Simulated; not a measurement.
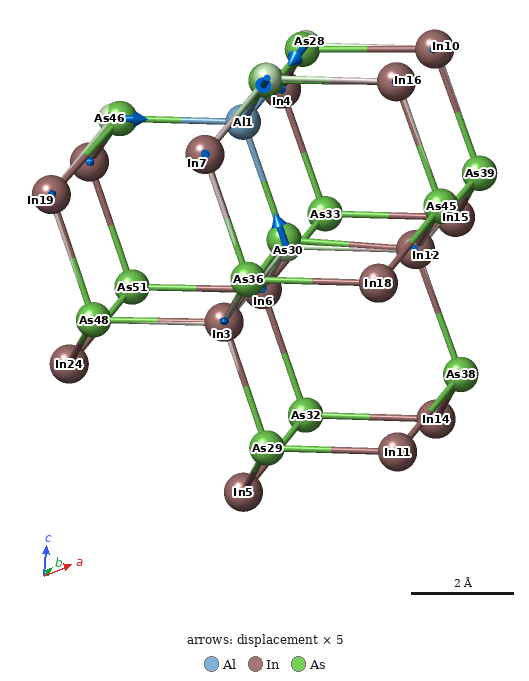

This is a relaxation of a defect cell of composition AlIn26As27. The starting structure is drawn faded, the final one solid; blue arrows show the displacements, magnified 5 times.

The picture is a ball-and-stick view of the atoms within 5.8 Å of the atom that moves most (axes of the cell of the calculation), seen slightly off an axis.

Method: DFT, PBE, plane-wave PAW, default files, scalar-relativistic, frozen cores. (plane-wave cutoff 420 eV; k-point mesh 2 × 2 × 2; occupations fermi dirac; smearing width 0.01 eV; no spin polarisation; potentials kind: paw, frozen_core: stored; atoms relaxed in a fixed cell; force threshold 0.02 eV/Å; at most 50 steps)

> Atoms of which element are displaced furthest, and by how much?

Arsenic: up to 0.14 Å, against 0.03 Å for indium.

> What happened in the run?

The largest moves, 0.14 Å, are those of As atoms. By element the largest moves are As 0.14 Å, In 0.03 Å. Al stays in place. The cell stays as it was. Some distances before and after: Al–As 2.623 → 2.480 Å, As–In 2.623 → 2.646 Å. Among the angles between lasting bonds that change: As–In–As 109.5° → 112.8°, In–As–In 109.5° → 106.7°, Al–As–In 109.5° → 112.1°. After 3 geometry steps the energy has fallen by 0.329 eV per cell of the calculation. The largest force component goes from 0.61 to 0.015 eV/Å.

The run behind this (54 atoms in its input) took 2 min on 4 threads of Intel Xeon Platinum 8488C (Sapphire Rapids), with a peak memory of 6.3 GiB. Command: `dft run input.yaml --threads 4 --pin off --max-ram 8192MiB --backend cpu --events-out ev --progress --plain --runs-dir out`. The host was shared, and the program was a development build.
